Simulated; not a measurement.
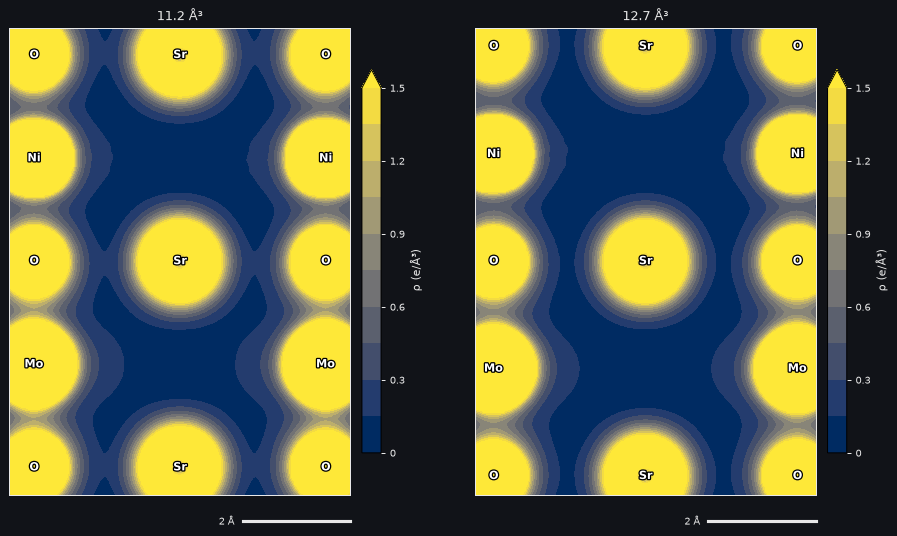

Sr₂NiMoO₆. The valence charge density (pseudo) of cells scaled evenly to different volumes (given per atom above each panel), on the (011̄) plane of each (indices in the axes of the cell below), at one length scale and on one colour scale.

Computed without spin polarisation; Hubbard U of 6.2 eV on Ni d and 4.38 eV on Mo d only.

Level of theory: DFT PBE+U, scalar-relativistic, plane waves, PAW.

In a PAW calculation such maps are meaningful between the atoms, not at the nuclei.

The largest cell:

```cif
data_structure
_symmetry_space_group_name_H-M 'P 1'
_symmetry_Int_Tables_number 1
_cell_length_a 5.6439
_cell_length_b 5.6439
_cell_length_c 5.6439
_cell_angle_alpha 60.000
_cell_angle_beta 60.000
_cell_angle_gamma 60.000
_cell_volume 127.12
loop_
_atom_site_label
_atom_site_type_symbol
_atom_site_fract_x
_atom_site_fract_y
_atom_site_fract_z
_atom_site_occupancy
Sr1 Sr 0.25000 0.25000 0.25000 1
Sr2 Sr 0.75000 0.75000 0.75000 1
Ni1 Ni 0.50000 0.50000 0.50000 1
Mo1 Mo 0.00000 0.00000 0.00000 1
O1 O 0.75000 0.25000 0.25000 1
O2 O 0.25000 0.75000 0.25000 1
O3 O 0.25000 0.75000 0.75000 1
O4 O 0.75000 0.25000 0.75000 1
O5 O 0.25000 0.25000 0.75000 1
O6 O 0.75000 0.75000 0.25000 1
```

| volume (Å³/atom) | Ni–O contact in the plane (Å) | ρ at its midpoint (e/Å³) | pressure (GPa) | 
| --- | --- | --- | --- |
| 11.25 | 1.916 | 0.678 | 15.5 | 
| 12.22 | 1.970 | ? | ? | 
| 12.71 | 1.995 | 0.554 | −6.9 | 

Estimate the missing row, and compare with the calculation.

Answer. Over the known rows ln ρ falls by 2.56 per Å of Ni–O distance (the line through the two), which gives 0.591 e/Å³ at 1.970 Å; the calculation gives 0.592 e/Å³. For the pressure, a straight line in volume between the neighbouring rows gives 0.6 GPa; the calculation gives −1.1, lower because pressure rises ever faster on compression.

Cost: 3 timed runs behind this (PBE+U single point; inputs of 10 atoms) took 17 to 20 s of wall time each, on 2 threads of Arm Neoverse N1. Launch command: `dft run input.yaml --threads 2 --pin off --max-ram 5120MiB --backend cpu --events-out ev --progress --plain --runs-dir out`. The hosts were shared, and the program was a development build.
